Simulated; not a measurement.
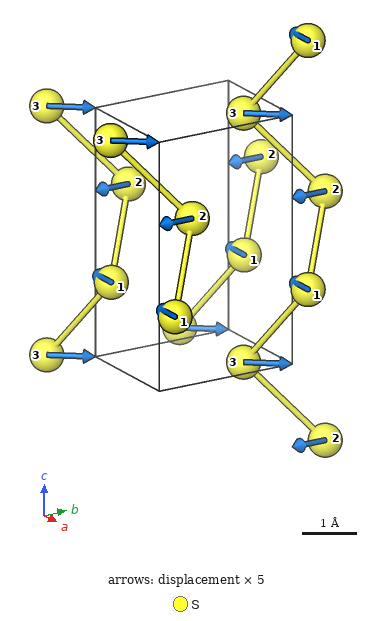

This is a relaxation of solid S (a generated structure, set up in P3_121) (coarse preliminary run). The starting structure is drawn; blue arrows show the displacements (the part carried along by the change of the cell is left out), magnified 5 times.

A ball-and-stick model of the cell of the calculation, seen slightly off an axis.

Case: Se → S on all its sites, cell and atoms relaxed.

Level of theory: DFT PBE+D3(BJ), scalar-relativistic, plane waves, PAW.

The input:
```yaml
crystal:
  lattice:
    - [3.7260908696, 0.0, 0.0]
    - [-1.8630454348, 3.2268893499, 0.0]
    - [0.0, 0.0, 4.6985509508]
  atoms:
    - { symbol: S, position: [0.2475669261, 0.0, 0.3333333333] }
    - { symbol: S, position: [0.0, 0.2475669261, 0.6666666667] }
    - { symbol: S, position: [0.7524330739, 0.7524330739, 0.0] }
basis:
  ecutwfc: 420
kpoints:
  mp_grid: { grid: [6, 6, 4] }
hamiltonian:
  xc: pbe
  dispersion: d3bj
scf:
  occupations: { method: gaussian, width: 0.1 }
output:
  forces: true
  stress: true
  eigenvalues: true
relax:
  adjacent_minimum: "off"
  f_tol: 0.05
  max_steps: 60
  cell: { stress_tol: 0.5 }
```

Command:
```bash
dft run input.yaml --threads 1 --pin off --max-ram 2560MiB --backend cpu --events-out ev --progress --plain --runs-dir out
```

**Describe the change and its energy.**

The largest moves relative to the cell, 0.19 Å, are those of S1, S2 and S3. S3 goes along [1 1 0]. The drawn cell changes as follows: a = b 3.726 → 4.208 Å (+12.9 %), c 4.699 → 4.434 Å (−5.6 %); the volume changes by +20.4 %. Near-neighbour distances that change, for instance: S1–S2 2.929 → 3.363 Å, S1–S2 (another image) 2.237 → 2.089 Å. The space group stays P3_121 (No. 152). The energy falls by 134 meV per atom in 5 accepted moves (7 points after the start). Largest force component: 1.2 eV/Å at the start, 0.036 eV/Å at the end. Pressure: −3.06 GPa at the start and 0.37 GPa at the end. The line search rejected the trial step at point 2 of the run, counted from 0. The SCF was repeated once at an unchanged geometry on a basis and grid sized afresh for the cell, which shifted the energy by 1.8 meV per atom at most. Cost: 12 s on 1 thread of AMD EPYC 7R43 64-Core Processor (Zen 3) (shared host), peak memory 0.38 GiB.
